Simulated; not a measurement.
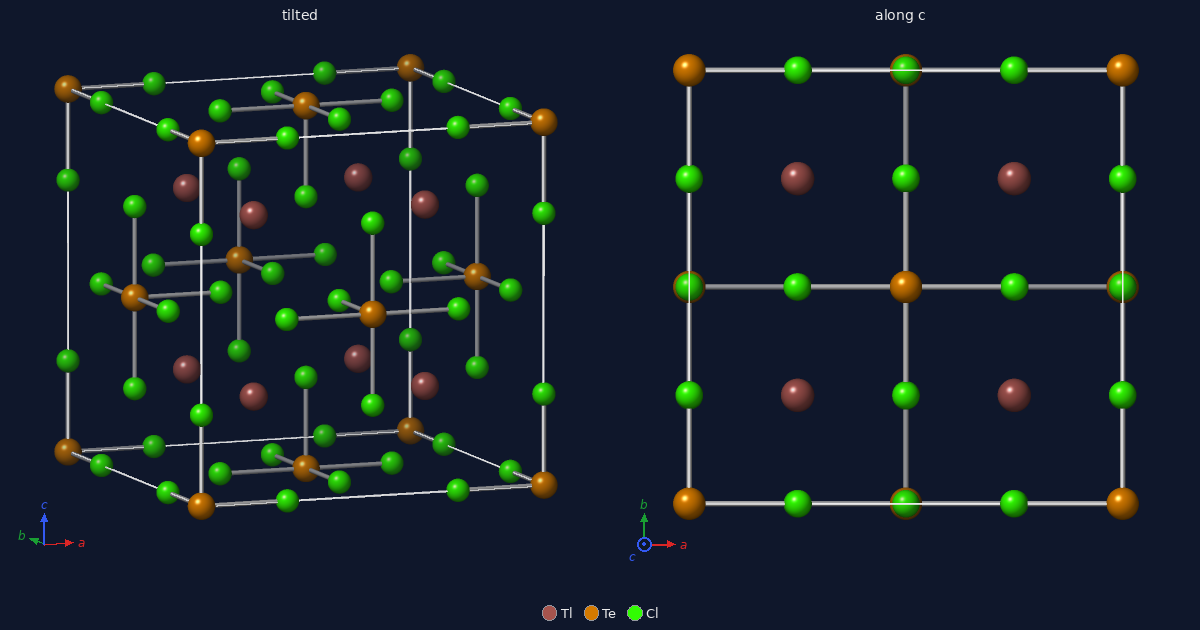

The figure gives a ball-and-stick picture of the atoms, viewed slightly off an axis and along the c axis. Lines trace the edges of the conventional unit cell.

Lattice: a = 10.133 Å, b = 10.133 Å, c = 10.133 Å, α = 90.00°, β = 90.00°, γ = 90.00°.

Treated as bonds: Cl–Te up to 2.78 Å (cut-off distances).

The composition is Tl2TeCl6.

What kind of lattice is this?

Face-centred cubic.

Does the bonding give isolated units, chains, sheets or a framework?

The bonds build separate TeCl6 groups; Tl atoms get no bond from the drawing's distance rule.

The cell started as a structure listed in the Materials Project. Earlier steps of the study, as a rule a relaxation of our own, may have changed the cell and positions, so they can lie some per cent off the listed ones. It went into a calculation with the program.

Run time: the PBE single point behind this (9 atoms in its input) took 8.4 s (wall time) on one thread of Arm Neoverse V1, with a peak memory of 0.48 GiB. The host was shared, so the time is rough. The program was a development build.
